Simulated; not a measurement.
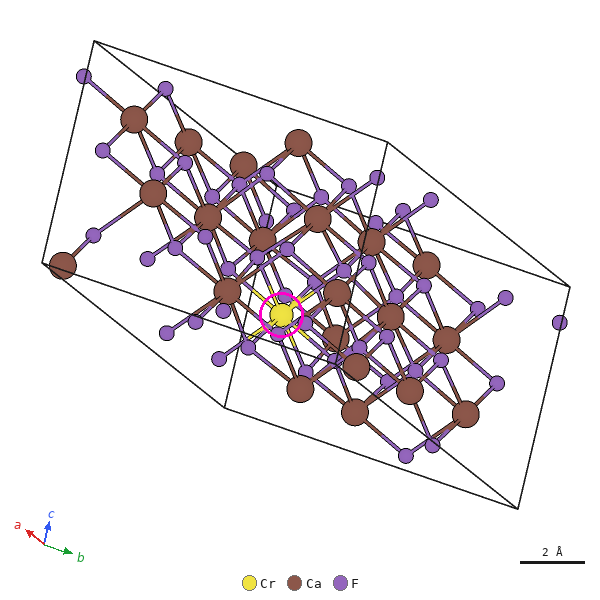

Shown here is a ball-and-stick view of the crystal, taken from a general direction. Thin lines show the supercell, with boundary atoms drawn in all their periodic places. The host is CaF2, in a cell of 60 sites, and the cell carries a charge of -1. A ring marks the defect's site.

### Spot the defect.

Chromium on a calcium site (a substitutional impurity). It is bonded to eight F in a cubic arrangement at about 2.5 Å.

Theory: DFT PBE, scalar-relativistic, plane waves, PAW. Numerical settings: an energy cutoff of 420 eV, the zone sampled with 1×1×1 points, Gaussian smearing of 0.01 eV, collinear spins.

### Does the defect carry a magnetic moment?

Yes, a net moment of 5.0 μB per cell in this solution.

The atoms were relaxed in the host's cell with DFT PBE, scalar-relativistic, plane waves, PAW.

The PBE relaxation behind this (60 atoms in its input) took 2.2 min of wall time on 4 threads of Intel Xeon at 2.5 GHz (Skylake/Cascade Lake), with a peak memory of 1.8 GiB. The machine was shared with other jobs. The program was a development build.
